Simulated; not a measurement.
The structure in question:

```cif
data_structure
_symmetry_space_group_name_H-M 'I -4'
_symmetry_Int_Tables_number 82
_cell_length_a 6.1042
_cell_length_b 6.1042
_cell_length_c 12.3117
_cell_angle_alpha 90.000
_cell_angle_beta 90.000
_cell_angle_gamma 90.000
_cell_volume 458.75
loop_
_atom_site_label
_atom_site_type_symbol
_atom_site_symmetry_multiplicity
_atom_site_Wyckoff_symbol
_atom_site_fract_x
_atom_site_fract_y
_atom_site_fract_z
_atom_site_occupancy
Zn1 Zn 2 a 0.00000 0.00000 0.00000 1
In1 In 2 b 0.50000 0.50000 0.00000 1
In2 In 2 d 0.50000 0.00000 0.25000 1
Te1 Te 8 g 0.79154 0.26847 0.13363 1
```

Characterise the structure given above.

Answer. Its composition is ZnIn$_{2}$Te$_{4}$. The atoms follow space group I-4 (No. 82); the Bravais lattice is body-centred tetragonal. The cell comprises 2 formula units: 2 Zn, 4 In, 8 Te. The polyhedra are InTe4 tetrahedra and ZnTe4 tetrahedra; they share corners. Zn is coordinated by four Te in a distorted tetrahedral arrangement at 2.65 Å. Each In atom has four Te in a distorted tetrahedral arrangement at 2.81 Å around it. Each Te has two In and one Zn in a trigonal pyramidal arrangement (2.81 Å to In, 2.65 Å to Zn). The bonds build a three-dimensional framework.

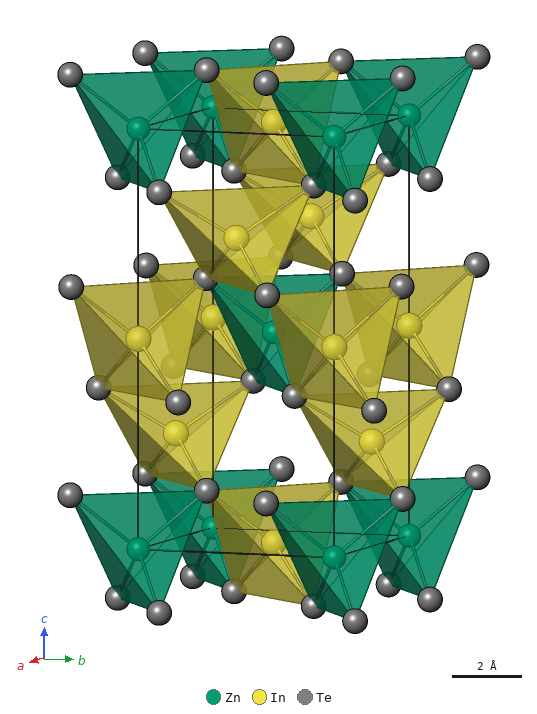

We look at a polyhedral model of the crystal slightly off an axis. One conventional unit cell is framed, with atoms on its boundary repeated. Some neighbours outside the box are added.

The model was built from a structure listed in the Materials Project. A relaxation with DFT, PBEsol, plane waves, PAW gave the geometry drawn.

The PBEsol relaxation behind this (7 atoms in its input) took 72 s (wall time) on 2 threads of AMD EPYC 7R13 (Zen 3), with a peak memory of 1 GiB. The command was `dft run input.yaml --threads 2 --pin off --max-ram 20275MiB --backend cpu --events-out ev --progress --plain --runs-dir out`. The host was shared with other jobs. The program was a development build.
